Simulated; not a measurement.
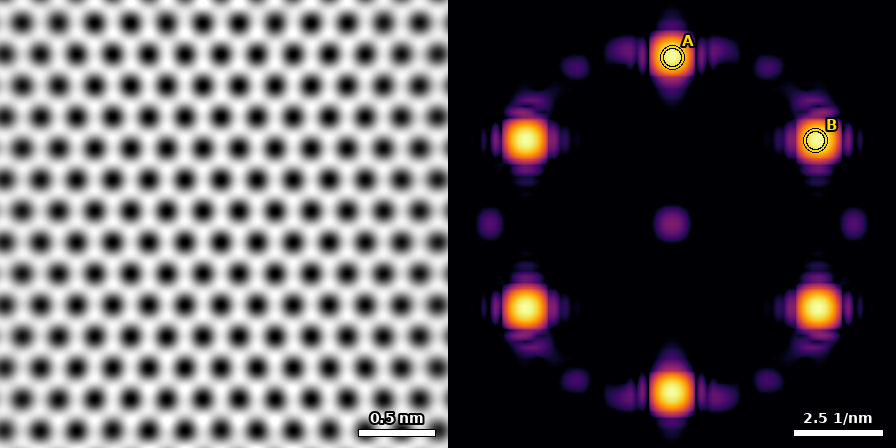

HRTEM-like image of CO2 (Pa-3, No. 205) along [111]. Simulated in the weak-phase-object approximation with neutral-atom potentials: 200 kV, Cs = 0.50 mm, defocus −425 Å (negative is underfocus), defocus spread 30 Å, aperture 0.51 1/Å. Structure used: the geometry relaxed (final pressure about 5 GPa) with the program, DFT, PAW plane waves, r2scan.

The right panel is the modulus of the image's Fourier transform on a logarithmic scale.

a = 5.143 Å, b = 5.143 Å, c = 5.143 Å, α = 90.00°, β = 90.00°, γ = 90.00°

Question: Index the marked spots and give their plane spacings (the zone axis points at the viewer; indices equivalent by symmetry, or all signs reversed, are as good).

Answer: A: (-1 2 -1), d = 2.10 Å; B: (1 1 -2), d = 2.10 Å. A and B enclose 60°, and every spot obeys the zone law hu + kv + lw = 0 for [111].

Timing: the run behind this (12 atoms in its input) took 56 s on 2 threads of Intel Xeon 6975P-C (Granite Rapids). The host was shared, and the program was a development build.
